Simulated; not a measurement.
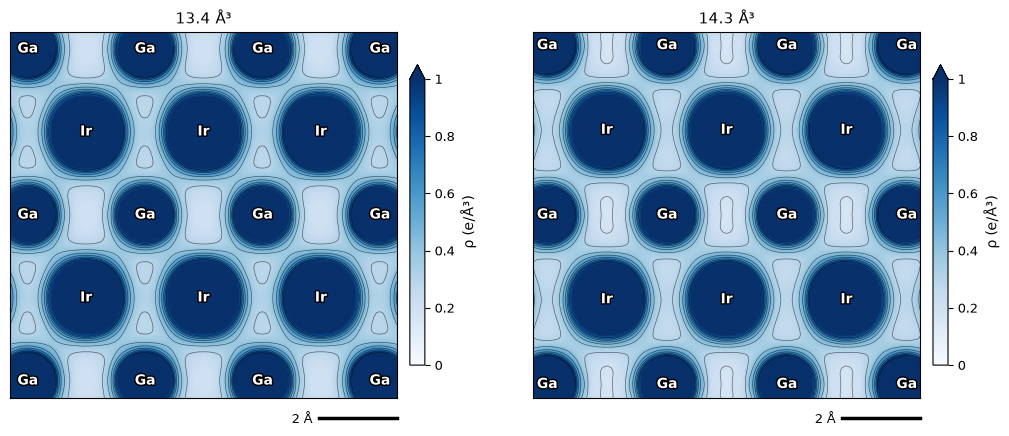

GaIr. The valence electron density of cells scaled evenly to different volumes (given per atom above each panel), on the (11̄0) plane of each (indices in the axes of the cell below), at one length scale and on one colour scale.

Computed without spin polarisation.

Method: DFT PBE, scalar-relativistic, plane waves, PAW.

In a PAW calculation such maps are meaningful between the atoms, not at the nuclei.

The largest cell:

```yaml
crystal:
  lattice:
    - [3.05641, 0.00000, 0.00000]
    - [0.00000, 3.05641, 0.00000]
    - [0.00000, 0.00000, 3.05641]
  atoms:
    - { symbol: Ga, position: [0.00000, 0.00000, 0.00000] }
    - { symbol: Ir, position: [0.50000, 0.50000, 0.50000] }
```

| volume (Å³/atom) | Ga–Ir contact in the plane (Å) | ρ at its midpoint (e/Å³) | pressure (GPa) | 
| --- | --- | --- | --- |
| 13.42 | 2.593 | 0.419 | 15.7 | 
| 13.85 | 2.620 | ? | ? | 
| 14.28 | 2.647 | 0.382 | 0.0 | 

Question: Estimate the missing row, and compare with the calculation.

Answer: Over the known rows ln ρ falls by 1.71 per Å of Ga–Ir distance (the line through the two), which gives 0.400 e/Å³ at 2.620 Å; the calculation gives 0.398 e/Å³. For the pressure, a straight line in volume between the neighbouring rows gives 7.8 GPa; the calculation gives 7.2, lower because pressure rises ever faster on compression.

Wall time of the runs with 2 atoms in the input: PBE single point (2 runs), 7.2 to 7.4 s each; PBE cell relaxation, 28 s. They ran on one thread of Arm Neoverse N1. Launch command: `dft run input.yaml --threads 1 --pin off --max-ram 2560MiB --backend cpu --events-out ev --progress --plain --runs-dir out`. Each time covers all that its run computed. The hosts were shared, so the times are rough. The program was a development build.
